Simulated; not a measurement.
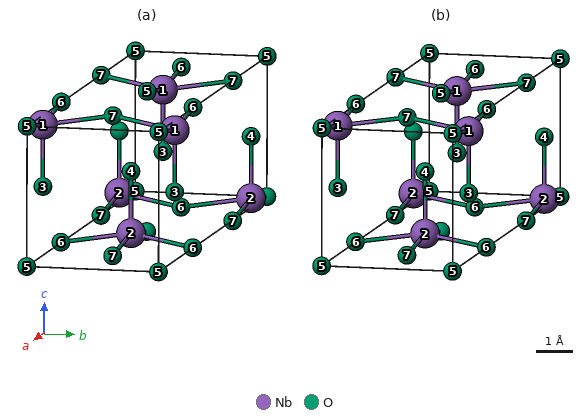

The structure of crystalline Nb₂O₅ (built on the database structure type) before (left) and after (right) a relaxation, at one scale.

Style: ball-and-stick. Shown: the conventional cell (2 times the calculation's cell), slightly off an axis. Lengths and directions refer to the drawn axes.

All numbers below come from an electronic-structure code, DFT, PBEsol, plane waves, PAW.

The input:
```yaml
crystal:
  lattice:
    - [6.4879291858, -1.9225506787, 0.0105029086]
    - [6.4879291858, 1.9225506787, 0.0105029086]
    - [-0.0522098701, 0.0, 4.0261742346]
  atoms:
    - { symbol: Nb, position: [0.8538445712, 0.8538445712, 0.9327668405] }
    - { symbol: Nb, position: [0.1461554288, 0.1461554288, 0.0672331595] }
    - { symbol: O, position: [0.8522374307, 0.8522374307, 0.4910422892] }
    - { symbol: O, position: [0.1477625693, 0.1477625693, 0.5089577108] }
    - { symbol: O, position: [0.0, 0.0, 0.0] }
    - { symbol: O, position: [0.6846275395, 0.6846275395, 0.0038140376] }
    - { symbol: O, position: [0.3153724605, 0.3153724605, 0.9961859624] }
kpoints:
  mp_grid: { grid: [6, 6, 6] }
hamiltonian:
  xc: pbesol
scf:
  occupations: { method: fermi_dirac, width: 0.02 }
relax:
  f_tol: 0.005
  cell: {}
output:
  write_density: true
  write_potential: true
  elf: true
  volumetric_format: npy
```

Run as
```bash
dft run input.yaml --threads 4 --pin off --max-ram 6451MiB --backend cpu --events-out ev --progress --plain --runs-dir out
```

Question: Describe what moved and what it gained.

Answer: The energy falls by 6.9 meV per atom in 5 accepted moves (8 points after the start). The largest force component goes from 0.094 to 0.0034 eV/Å. The pressure goes from −4.71 to −0.01 GPa. The line search rejected the trial step at point 4 of the run, counted from 0. The SCF was repeated twice at an unchanged geometry on a basis and grid sized afresh for the cell, which shifted the energy by 1.4 meV per atom at most. The largest moves relative to the cell, 0.022 Å, are those of O3 and O4. O4 goes roughly along [1 0 3]. By element the largest moves are O 0.022 Å, Nb 0.020 Å. The drawn cell changes as follows: a 12.976 → 12.868 Å (−0.8 %), b 3.845 → 3.820 Å (−0.6 %), c 4.027 → 3.958 Å (−1.7 %); the volume changes by −3.1 %. Among the contacts that change: Nb1–O3 2.248 → 2.174 Å, Nb1–O6 2.218 → 2.188 Å, Nb1–O7 2.003 → 1.987 Å, Nb1–O5 1.913 → 1.900 Å. The space group stays C2/m (No. 12). The run took 39 s on 4 threads of Arm Neoverse V1, with other jobs on the host, peak memory 0.55 GiB.
